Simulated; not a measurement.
Input of the run:

```yaml
crystal:
  lattice:
    - [3.916, 0.0, 0.0]
    - [0.0, 3.916, 0.0]
    - [0.0, 0.0, 8.077]
  atoms:
    - { symbol: Bi, position: [0.5, 0.0, 0.846] }
    - { symbol: Bi, position: [0.0, 0.5, 0.154] }
    - { symbol: Br, position: [0.5, 0.0, 0.347] }
    - { symbol: Br, position: [0.0, 0.5, 0.653] }
    - { symbol: O, position: [0.5, 0.5, 0.0] }
    - { symbol: O, position: [0.0, 0.0, 0.0] }
hamiltonian:
  xc: r2scan
  pseudopotentials: { kind: paw }
kpoints:
  mp_grid: { grid: [7, 7, 4] }
  band_path:
    path:
      - [[0.0, 0.0, 0.0], [0.0, 0.5, 0.0], [0.5, 0.5, 0.0], [0.0, 0.0, 0.0], [0.0, 0.0, 0.5], [0.0, 0.5, 0.5], [0.5, 0.5, 0.5], [0.0, 0.0, 0.5]]
      - [[0.0, 0.5, 0.0], [0.0, 0.5, 0.5]]
      - [[0.5, 0.5, 0.0], [0.5, 0.5, 0.5]]
    npoints: 14
scf:
  occupations: { method: fermi_dirac, width: 0.05 }
  n_extra_bands: 15
output:
  forces: true
  stress: true
  eigenvalues: true
  fatbands: true
```

System: BiOBr, space group P4/nmm, 6 atoms in the cell.

r2SCAN, built-in PAW, no spin polarisation, no spin-orbit coupling, 7×7×4 k mesh, 500 eV cutoff.

What will the band structure and density of states look like? The path is Γ–X–M–Γ–Z–R–A–Z|X–R|M–A.

A semiconductor. The gap along this path is 2.55 eV and indirect, from the valence-band top between Z and R to the conduction-band bottom at Z; the smallest direct gap is 2.76 eV, at Z. The top valence band spans 1.2 eV and the lowest conduction band 2.3 eV. The direct gaps are 4.79 eV at R, 2.76 eV at Z and 3.47 eV at Γ. Within the window shown, the tallest peak of the filled states lies 0.9 eV under the valence-band top, at about 7.8 states per eV and cell.

Spin-orbit coupling is left out, which matters for Bi and Br. The PAW data sets were made with another functional.

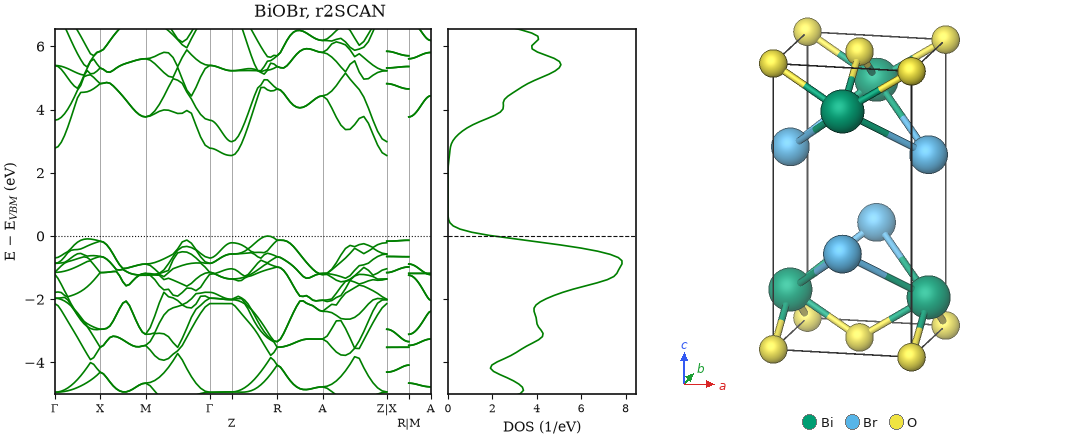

Band structure and density of states, beside the structure. Energies are counted from the top of the valence band. The DOS curve is built from the levels of the k mesh with Gaussians 0.55 eV wide, which also blur the band edges; ripples of that width can come from the mesh.

Timing: a run of the r2SCAN band structure behind this (6 atoms in its input) took 47 s (wall time) on one thread of Intel Xeon at 2.3 GHz. Launch command: `dft run input.yaml --threads 1 --pin off --max-ram 3584MiB --backend cpu --events-out ev --progress --plain --runs-dir out`. The host was shared, and the program was a development build.
